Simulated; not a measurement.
Consider ZrS (slab).

Input

```
crystal:
  lattice:
    - [15.6855606077, 0.0, 0.0]
    - [0.0, 5.2285202026, 0.0]
    - [0.0, 0.0, 19.8427803039]
  atoms:
    - { symbol: Zr, position: [0.0, 0.0, 0.0755942452] }
    - { symbol: S, position: [0.1666666667, 0.0, 0.0755942452] }
    - { symbol: Zr, position: [0.0, 0.5, 0.2073429246] }
    - { symbol: S, position: [0.1666666667, 0.5, 0.2073429246] }
    - { symbol: Zr, position: [0.1666666667, 0.0, 0.2073429246] }
    - { symbol: S, position: [0.0, 0.0, 0.2073429246] }
    - { symbol: Zr, position: [0.1666666667, 0.5, 0.0755942452] }
    - { symbol: S, position: [0.0, 0.5, 0.0755942452] }
    - { symbol: Zr, position: [0.3333333333, 0.0, 0.0755942452] }
    - { symbol: S, position: [0.5, 0.0, 0.0755942452] }
    - { symbol: Zr, position: [0.3333333333, 0.5, 0.2073429246] }
    - { symbol: S, position: [0.5, 0.5, 0.2073429246] }
    - { symbol: Zr, position: [0.5, 0.0, 0.2073429246] }
    - { symbol: S, position: [0.3333333333, 0.0, 0.2073429246] }
    - { symbol: Zr, position: [0.5, 0.5, 0.0755942452] }
    - { symbol: S, position: [0.3333333333, 0.5, 0.0755942452] }
    - { symbol: Zr, position: [0.6666666667, 0.0, 0.0755942452] }
    - { symbol: S, position: [0.8333333333, 0.0, 0.0755942452] }
    - { symbol: Zr, position: [0.6666666667, 0.5, 0.2073429246] }
    - { symbol: S, position: [0.8333333333, 0.5, 0.2073429246] }
    - { symbol: Zr, position: [0.8333333333, 0.0, 0.2073429246] }
    - { symbol: S, position: [0.6666666667, 0.0, 0.2073429246] }
    - { symbol: Zr, position: [0.8333333333, 0.5, 0.0755942452] }
    - { symbol: S, position: [0.6666666667, 0.5, 0.0755942452] }
    - { symbol: Zr, position: [0.0, 0.0, 0.3390916041] }
    - { symbol: S, position: [0.1666666667, 0.0, 0.3390916041] }
    - { symbol: Zr, position: [0.1666666667, 0.5, 0.3390916041] }
    - { symbol: S, position: [0.0, 0.5, 0.3390916041] }
    - { symbol: Zr, position: [0.3333333333, 0.0, 0.3390916041] }
    - { symbol: S, position: [0.5, 0.0, 0.3390916041] }
    - { symbol: Zr, position: [0.5, 0.5, 0.3390916041] }
    - { symbol: S, position: [0.3333333333, 0.5, 0.3390916041] }
    - { symbol: Zr, position: [0.6666666667, 0.0, 0.3390916041] }
    - { symbol: S, position: [0.8333333333, 0.0, 0.3390916041] }
    - { symbol: Zr, position: [0.8333333333, 0.5, 0.3390916041] }
    - { symbol: S, position: [0.6666666667, 0.5, 0.3390916041] }
    - { symbol: Zr, position: [0.0, 0.5, 0.4708402835] }
    - { symbol: S, position: [0.1666666667, 0.5, 0.4708402835] }
    - { symbol: Zr, position: [0.1666666667, 0.0, 0.4708402835] }
    - { symbol: S, position: [0.0, 0.0, 0.4708402835] }
basis:
  ecutwfc: 420
kpoints:
  mp_grid: { grid: [3, 8, 1] }
hamiltonian:
  xc: pbe
scf:
  occupations: { method: gaussian, width: 0.1 }
output:
  forces: true
  eigenvalues: true
  populations: true
  write_density: true
  write_potential: true
  elf: true
  volumetric_format: npy
relax:
  adjacent_minimum: "off"
  f_tol: 0.02
  max_steps: 45
  constraints: [{ sites: [0, 1, 6, 7, 8, 9, 14, 15, 16, 17, 22, 23] }]
efield:
  axis: 3
  dipole_correction: true
  ramp_width: 0.04
```

Command:

```sh
dft run input.yaml --threads 4 --pin off --max-ram 11264MiB --backend cpu --events-out ev --progress --plain --runs-dir out
```

The fields are those of the run's last geometry, not of the input's.

Relaxed with some atoms or directions held in place (force components of up to 1.7 eV/Å remain).

Level of theory: DFT PBE, scalar-relativistic, plane waves, PAW.

What can the converged valence pseudo-density and electron localisation function tell about the bonding?

Zr–S (2.42 Å): ρ is about 0.51 e/Å³ halfway; the ELF peaks at about 0.80 in the valence shell of S, 0.8 Å from its nucleus, and is about 0.30 at the midpoint; no shared electron pair shows on this line.
Zr–S (2.47 Å): the density is about 0.47 e/Å³ at the midpoint; the ELF peaks at about 0.85 in the valence shell of S, 0.8 Å from its nucleus, and is about 0.30 at the midpoint.
Zr–S (2.61 Å): ρ is about 0.37 e/Å³ halfway; the ELF peaks at about 0.85 in the valence shell of S, 0.8 Å from its nucleus, and is about 0.30 at the midpoint.

Does the calculation make it a metal, or give it a gap?

It is metallic or semimetallic at this level of theory: no gap opens.

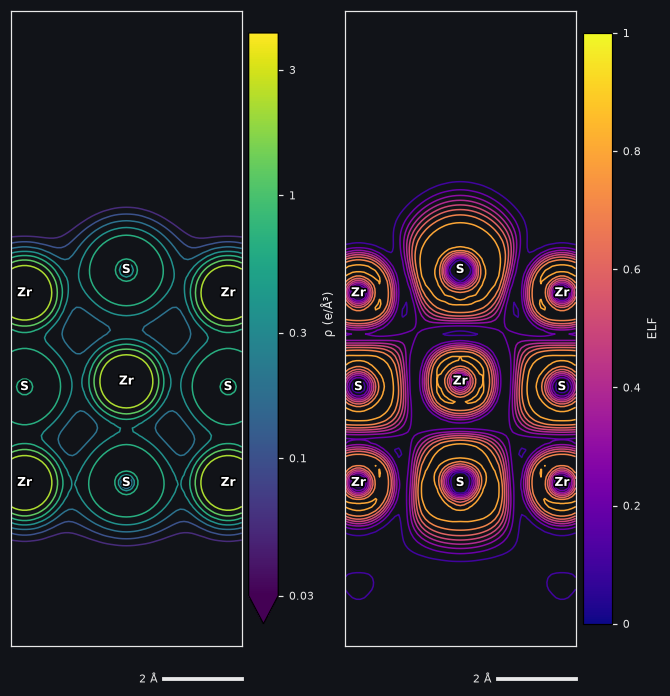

Computed valence pseudo-density and electron localisation function on the (100) plane of the calculation cell, a cut from vacuum to vacuum, in this order. 

Core electrons are frozen (PAW), and the valence fields are smoothed inside the atomic spheres.

The PBE relaxation behind this (40 atoms in its input) needed 14 min of wall time on 4 threads of Intel Xeon 6975P-C (Granite Rapids), with a peak memory of 7.2 GiB. The host was shared, so the time is rough. The program was a development build.
